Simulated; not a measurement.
**Single-point calculation, with input and output: HfS2**

The run: single-point calculation of HfS2 (P-3m1, 3 atoms in the cell). Method and program: DFT, r2SCAN, dispersion d3bj, plane waves, PAW.

The structure derives from a Materials Project entry. The run did not end well.

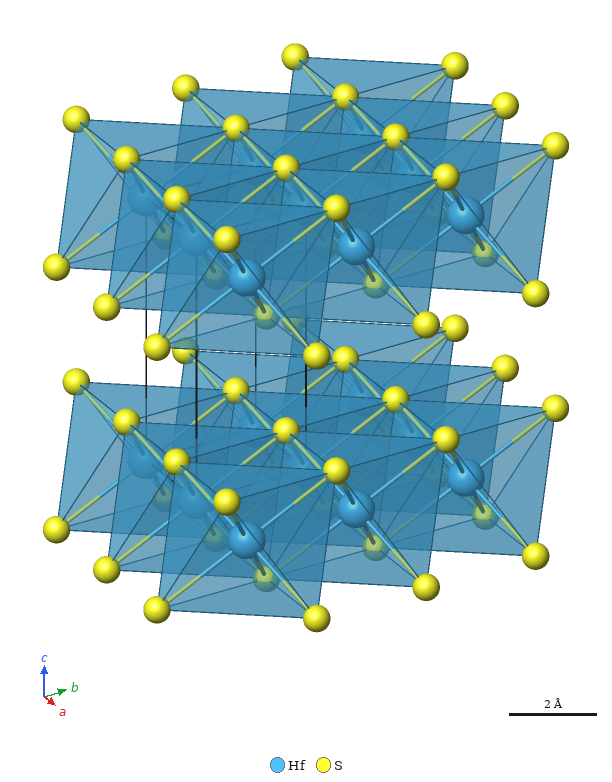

*The structure as given in the input (polyhedral view of the cell of the calculation, repeated 2 × 2 × 1, seen slightly off an axis; polyhedra are completed across the faces of the cell).*

Input file
```yaml
crystal:
  lattice:
    - [3.7852507472, 0.0, 0.0]
    - [-1.8926253736, 3.2781233068, 0.0]
    - [0.0, 0.0, 6.2977849688]
  atoms:
    - { symbol: Hf, position: [0.0, 0.0, 0.0], spin: 0.5 }
    - { symbol: S, position: [0.6666666667, 0.3333333333, 0.76395205], spin: -2.0 }
    - { symbol: S, position: [0.3333333333, 0.6666666667, 0.23604795], spin: -2.0 }
kpoints:
  mp_grid: { grid: [12, 12, 6] }
hamiltonian:
  xc: r2scan
  dispersion: d3bj
scf:
  occupations: { method: gaussian, width: 0.05 }
output:
  forces: true
  eigenvalues: true
  stress: true
magnetization:
  spin_polarized: true
```

Machine: 1 thread of AMD EPYC (Zen 3), 32 GiB of memory available, shared host.

Launched with:
```bash
dft run input.yaml --threads 1 --pin off --max-ram 2560MiB --backend cpu --events-out ev --progress --plain --runs-dir out
```

Output
```
Warning: the engine holds no damping parameters fitted to this dispersion correction and functional, so the run takes those fitted to r2scan beside the three-body term, which d3bj leaves out (hamiltonian.dispersion, under Limitations)
Engine: dft, x86_64-unknown-linux-gnu
Pseudopotentials: kind: paw
Pseudopotential: Hf, paw, valence charge 26, recommended cutoff 500 eV (meta_gga), Hf.paw
Pseudopotential: S, paw, valence charge 6, recommended cutoff 500 eV (meta_gga), S.paw
Functional definition: r2SCAN
  parameter k0 = 0.174
  parameter k1 = 0.065
  parameter a1 = 4.9479
  exchange = r2scan_x(k0 = k0, k1 = k1, a1 = a1)
  correlation = r2scan_c
Crystal: 3 atoms, lattice volume = 78.146 Å³
Basis set: ecut = 500 eV, 1967 PW (Γ), exchange–correlation on 120×120×192 points (64 copies of the dense FFT grid, shifted against one another)
Bands: 26, of which v1, the nominal top of the filled ones, is band 19 counted from 1 (18 counted from 0)
Symmetry: 12 space group operations
Space group: P-3m1 (ITA 164), of the structure as read, at distance tolerance 4.3e-5 Å
Magnetic group: BNS 164.85 (UNI 1315), of the structure as read, at distance tolerance 4.3e-5 Å
k-points: 100 of 864
Non-local potential: Hf, projectors of the file, l = 0: 3, l = 1: 2, l = 2: 2, l = 3: 3
Non-local potential: S, projectors of the file, l = 0: 2, l = 1: 2, l = 2: 2
PAW form: soft (Blöchl's): semilocal exchange-correlation on the pseudo side does not see the compensation charge
PAW frozen core: Hf, regenerated for the run's functional (the file was generated under x = pbe(κ = 0.804, μ = 0.2195149727645171), c = pbe(β = 0.06672455060314922))
PAW frozen core: S, regenerated for the run's functional (the file was generated under x = pbe(κ = 0.804, μ = 0.2195149727645171), c = pbe(β = 0.06672455060314922))
PAW one-centre angular grid: Hf, 974 points (default); XC on 160 Gauss nodes
PAW one-centre angular grid: S, 302 points (default); XC on 160 Gauss nodes
Initial density: superposition of atomic densities (chi_scale 0.1, normalization cell, long waves kept (reshape's long-wave potential 0.11 eV rms))
Starting moments: Σ|m| = 4.5 μB on 3 of 3 sites
Initial wavefunctions: pseudopotential atomic-orbital guess
Functional: x = r2scan, c = r2scan; τ floored in thin density (d = 2e-4 eV/Å³)
SCF iter   1: F=—  HF=-17548.175643 eV  |F-HF|=—  |Δ(HF+E_count)|=         —  Δρ=4.49e-2 (↑3.58e-2 ↓4.49e-2)  dr2=6.81e0  dr2_τ=8.34e-2  dr2_m=6.47e-1  M=-0.437 μB ∫|m|=1.564 μB  β_m=0.34  ethr=3.10e-3  ⟨swp⟩=6.0  Hψ=23218  notcnv=0
Mixer restart at iter 1: flushing history
preconditioner: auto → Kerker (q_TF=auto, 2.419 Å⁻¹)  [metal: Δε(μ)=0.007 eV  Ē_g=14.434 eV  σ=0.050 eV  W_gap=0.08  n_scr=22 (ndim 8)  ℏωp=23.0 eV  f_vac=0.095  D(μ)=2.06/eV (n_scr^D=22)]
spin=Collinear: Kerker preconditioning applied to the charge; magnetization (m = ρ↑ − ρ↓) channel mixes plain (no charge-response kernel on spin).
SCF iter   2: F=—  HF=-17548.434373 eV  |F-HF|=—  |Δ(HF+E_count)|=   2.59e-1  Δρ=3.23e-2 (↑2.79e-2 ↓3.23e-2)  dr2=3.50e0  dr2_τ=8.72e-3  dr2_m=3.98e-1  M=-0.148 μB ∫|m|=1.247 μB  β_m=0.30  ethr=3.10e-3  ⟨swp⟩=3.2  Hψ=10810  notcnv=0  defer=399  κ⁻¹=1.0e0(r=1)
SCF iter   3: F=—  HF=-17549.495771 eV  |F-HF|=—  |Δ(HF+E_count)|=    1.06e0  Δρ=1.25e-2 (↑1.25e-2 ↓8.06e-3)  dr2=5.83e-1  dr2_τ=2.38e-3  dr2_m=4.07e-2  M=0.000 μB ∫|m|=0.658 μB  β_m=0.30  ethr=3.10e-3  ⟨swp⟩=2.8  Hψ=7678  notcnv=0  defer=399  κ⁻¹=3.2e-2(r=2)
SCF iter   4: F=—  HF=-17549.936888 eV  |F-HF|=—  |Δ(HF+E_count)|=   4.41e-1  Δρ=9.36e-3 (↑9.36e-3 ↓5.31e-3)  dr2=2.78e-1  dr2_τ=8.15e-4  dr2_m=1.36e-2  M=0.000 μB ∫|m|=0.414 μB  β_m=1.00  ethr=1.54e-3  ⟨swp⟩=2.7  Hψ=9341  notcnv=0  defer=381  κ⁻¹=9.4e-3(r=3)
SCF iter   5: F=—  HF=-17550.280416 eV  |F-HF|=—  |Δ(HF+E_count)|=         —  Δρ=5.66e-3 (↑5.66e-3 ↓2.57e-3)  dr2=6.77e-2  dr2_τ=1.06e-3  dr2_m=5.50e-3  M=0.000 μB ∫|m|=0.077 μB  β_m=0.30  ethr=7.31e-4  ⟨swp⟩=3.1  Hψ=9383  notcnv=0  defer=381
Mixer restart at iter 5: flushing history
SCF iter   6: F=—  HF=-17550.268593 eV  |F-HF|=—  |Δ(HF+E_count)|=   1.18e-2  Δρ=4.45e-3 (↑4.45e-3 ↓2.18e-3)  dr2=4.66e-2  dr2_τ=1.77e-4  dr2_m=3.16e-3  M=0.000 μB ∫|m|=0.060 μB  β_m=0.30  ethr=1.78e-4  ⟨swp⟩=2.0  Hψ=7069  notcnv=0  defer=382  κ⁻¹=1.0e0(r=1)
SCF iter   7: F=—  HF=-17550.261418 eV  |F-HF|=—  |Δ(HF+E_count)|=   7.18e-3  Δρ=1.00e-3 (↑8.43e-4 ↓1.00e-3)  dr2=7.41e-3  dr2_τ=9.77e-5  dr2_m=2.92e-5  M=0.000 μB ∫|m|=0.013 μB  β_m=0.30  ethr=1.23e-4  ⟨swp⟩=2.1  Hψ=9190  notcnv=0  defer=387  κ⁻¹=2.2e-2(r=2)
SCF iter   8: F=—  HF=-17550.262607 eV  |F-HF|=—  |Δ(HF+E_count)|=   1.19e-3  Δρ=8.43e-4 (↑7.94e-4 ↓8.43e-4)  dr2=7.26e-3  dr2_τ=2.41e-5  dr2_m=3.10e-5  M=0.000 μB ∫|m|=0.007 μB  β_m=0.30  ethr=1.95e-5  ⟨swp⟩=2.1  Hψ=7253  notcnv=0  defer=387  κ⁻¹=2.9e-3(r=3)
SCF iter   9: F=—  HF=-17550.264736 eV  |F-HF|=—  |Δ(HF+E_count)|=   2.13e-3  Δρ=7.21e-4 (↑6.26e-4 ↓7.21e-4)  dr2=6.29e-3  dr2_τ=9.31e-6  dr2_m=9.05e-6  M=0.000 μB ∫|m|=0.008 μB  β_m=0.30  ethr=1.91e-5  ⟨swp⟩=1.0  Hψ=5200  notcnv=0  defer=387  κ⁻¹=1.5e-3(r=4)
SCF iter  10: F=—  HF=-17550.263377 eV  |F-HF|=—  |Δ(HF+E_count)|=   1.36e-3  Δρ=6.17e-4 (↑6.17e-4 ↓4.69e-4)  dr2=1.85e-3  dr2_τ=1.44e-5  dr2_m=5.56e-5  M=0.000 μB ∫|m|=0.001 μB  β_m=0.30  ethr=1.66e-5  ⟨swp⟩=2.0  Hψ=7090  notcnv=0  defer=390  κ⁻¹=2.6e-4(r=5)
SCF iter  11: F=—  HF=-17550.264952 eV  |F-HF|=—  |Δ(HF+E_count)|=   1.58e-3  Δρ=3.00e-4 (↑2.50e-4 ↓3.00e-4)  dr2=3.24e-4  dr2_τ=3.68e-6  dr2_m=2.15e-6  M=0.000 μB ∫|m|=0.003 μB  β_m=0.30  ethr=4.86e-6  ⟨swp⟩=2.0  Hψ=8155  notcnv=0  defer=389  κ⁻¹=5.0e-5(r=6)
SCF iter  12: F=—  HF=-17550.265621 eV  |F-HF|=—  |Δ(HF+E_count)|=   6.69e-4  Δρ=2.81e-4 (↑1.57e-4 ↓2.81e-4)  dr2=9.54e-5  dr2_τ=1.22e-6  dr2_m=1.73e-5  M=0.000 μB ∫|m|=0.004 μB  β_m=0.30  ethr=8.53e-7  ⟨swp⟩=2.1  Hψ=6286  notcnv=0  defer=389  κ⁻¹=1.6e-5(r=7)
SCF iter  13: F=—  HF=-17550.265812 eV  |F-HF|=—  |Δ(HF+E_count)|=   1.91e-4  Δρ=7.47e-5 (↑6.26e-5 ↓7.47e-5)  dr2=1.06e-5  dr2_τ=1.93e-7  dr2_m=2.34e-6  M=0.000 μB ∫|m|=0.002 μB  β_m=0.30  ethr=2.51e-7  ⟨swp⟩=2.0  Hψ=8200  notcnv=0  defer=389  κ⁻¹=1.0e-5(r=8)
SCF iter  14: F=—  HF=-17550.265815 eV  |F-HF|=—  |Δ(HF+E_count)|=   3.64e-6  Δρ=3.24e-5 (↑2.67e-5 ↓3.24e-5)  dr2=2.19e-6  dr2_τ=2.14e-8  dr2_m=2.62e-7  M=0.000 μB ∫|m|=0.001 μB  β_m=0.30  ethr=2.79e-8  ⟨swp⟩=2.0  Hψ=9000  notcnv=0  defer=389  κ⁻¹=3.5e-6(r=8)
SCF iter  15: F=—  HF=-17550.265817 eV  |F-HF|=—  |Δ(HF+E_count)|=   1.72e-6  Δρ=1.57e-5 (↑1.20e-5 ↓1.57e-5)  dr2=9.07e-7  dr2_τ=7.27e-9  dr2_m=4.84e-8  M=0.000 μB ∫|m|=0.000 μB  β_m=0.30  ethr=5.77e-9  ⟨swp⟩=2.0  Hψ=6697  notcnv=0  defer=389  κ⁻¹=2.9e-5(r=8)
SCF iter  16: F=—  HF=-17550.265817 eV  |F-HF|=—  |Δ(HF+E_count)|=   3.57e-7  Δρ=6.24e-6 (↑6.24e-6 ↓5.50e-6)  dr2=5.94e-8  dr2_τ=1.51e-9  dr2_m=6.56e-9  M=0.000 μB ∫|m|=0.000 μB  β_m=0.30  ethr=2.39e-9  ⟨swp⟩=2.5  Hψ=9017  notcnv=0  defer=387  κ⁻¹=1.2e-6(r=8)
SCF iter  17: F=—  HF=-17550.265817 eV  |F-HF|=—  |Δ(HF+E_count)|=   1.68e-7  Δρ=2.73e-6 (↑2.64e-6 ↓2.73e-6)  dr2=1.86e-8  dr2_τ=5.10e-10  dr2_m=1.20e-9  M=0.000 μB ∫|m|=0.000 μB  β_m=0.30  ethr=1.56e-10  ⟨swp⟩=2.0  Hψ=9000  notcnv=0  defer=387  κ⁻¹=2.5e-6(r=8)
```

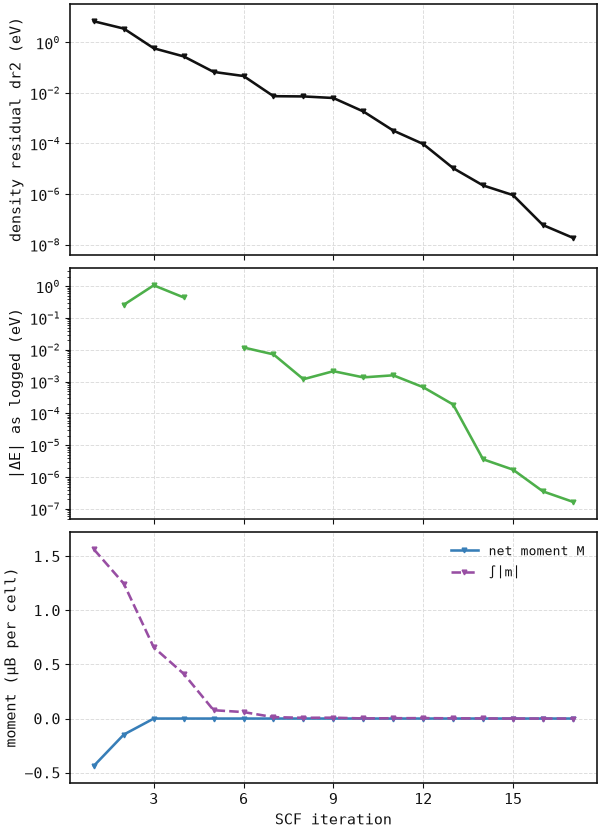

*Convergence of the self-consistent field: density residual dr2, size of the energy change and magnetic moment against the SCF iteration.*

The run ended after 17 iterations. The net moment goes from −0.4 to 0.0 μB per cell, and ∫|m| falls to zero.

```
Error: SIGTERM received: cancelled by the caller after 17 completed SCF iterations
```

Outcome

| quantity | value |
| --- | --- |
| outcome | stopped at the time limit |
| space group (tolerance 0.01 Å) | P-3m1 (164) |
| wall time | 45 s |
| peak memory | 0.8 GiB |

What went wrong

Settings chosen away from the usual ones: magnetization set to {"spin_polarized": true}; hamiltonian.xc set to r2scan (from pbe); basis.ecutwfc removed. The run was cut off by its time limit, so the output is incomplete. Notes on the run: the dispersion correction has no parameters fitted for this combination and takes those fitted for r2SCAN with other terms.
